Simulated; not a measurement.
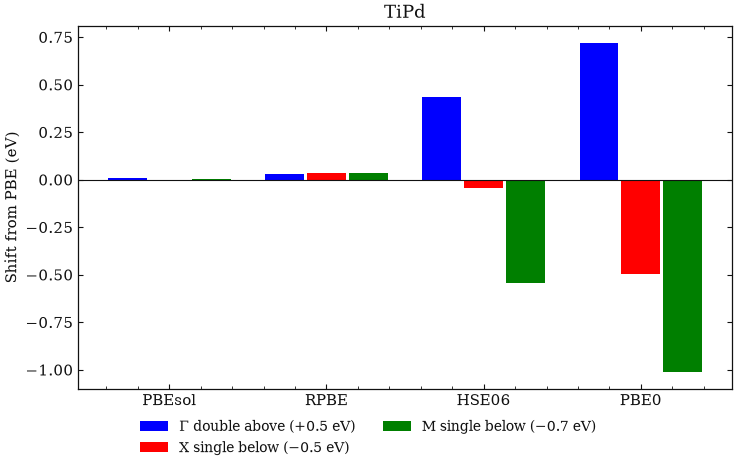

Levels near the Fermi level of CsCl-type TiPd, space group Pm-3m, 2 atoms in the cell (cubic a = 3.180 Å), a metal, by five methods on one cell, as shifts from PBE. Each level is counted from the Fermi level of its run and named by k point, degeneracy (spin aside) and side; the legend gives its PBE energy.

### Which method departs most from PBE, and how?

PBE0: it moves Γ double above by +0.72 eV, X single below by −0.50 eV and M single below by −1.01 eV. Exact exchange pushes filled levels down from the Fermi level and so widens the occupied bands.

| method | Γ double above (eV) | X single below (eV) | M single below (eV) |
| --- | --- | --- | --- |
| PBE | 0.47 | −0.53 | −0.70 |
| PBEsol | 0.48 | −0.53 | −0.69 |
| RPBE | 0.50 | −0.49 | −0.66 |
| HSE06 | 0.90 | −0.57 | −1.24 |
| PBE0 | 1.19 | −1.03 | −1.71 |

Settings. PBE: built-in PAW, 8×8×8 k mesh, 420 eV cutoff, Fermi-Dirac smearing of 0.05 eV. PBEsol: built-in PAW, 8×8×8 k mesh, 420 eV cutoff, Fermi-Dirac smearing of 0.05 eV. RPBE: built-in PAW, 8×8×8 k mesh, 420 eV cutoff, Gaussian smearing of 0.02 eV. HSE06: built-in PAW, 6×6×6 k mesh, 420 eV cutoff, Fermi-Dirac smearing of 0.05 eV. PBE0: built-in PAW, 6×6×6 k mesh, 420 eV cutoff, Fermi-Dirac smearing of 0.05 eV. No run carries moments or holds spin-orbit coupling.

PBEsol, RPBE, HSE06 and PBE0: the PAW data sets were made with another functional. PBE, PBEsol and RPBE: with so many states at the Fermi level a magnetic or distorted state may lie lower. HSE06 and PBE0: the k mesh is thin for exact exchange. PBE0: unscreened exact exchange wrongly thins out the states at the Fermi level of a metal. The meshes or smearings differ, which moves the Fermi levels.

Wall times with 2 atoms in the input: RPBE single point, 0.66 s on 2 threads; PBEsol band structure, 1.9 s on 2 threads; PBE single point, 2.5 s on one thread; HSE06 single point, 28 s on one NVIDIA H100 GPU, with 2 threads; PBE0 single point, 39 s on one NVIDIA H100 GPU, with 2 threads. They ran on 1 to 2 threads of various AMD EPYC, Arm Neoverse and Intel Xeon processors, plus one NVIDIA H100 GPU for 2 of the runs. The times give a sense of scale, and aren't a controlled comparison. The hosts were shared with other jobs. The program was a development build.
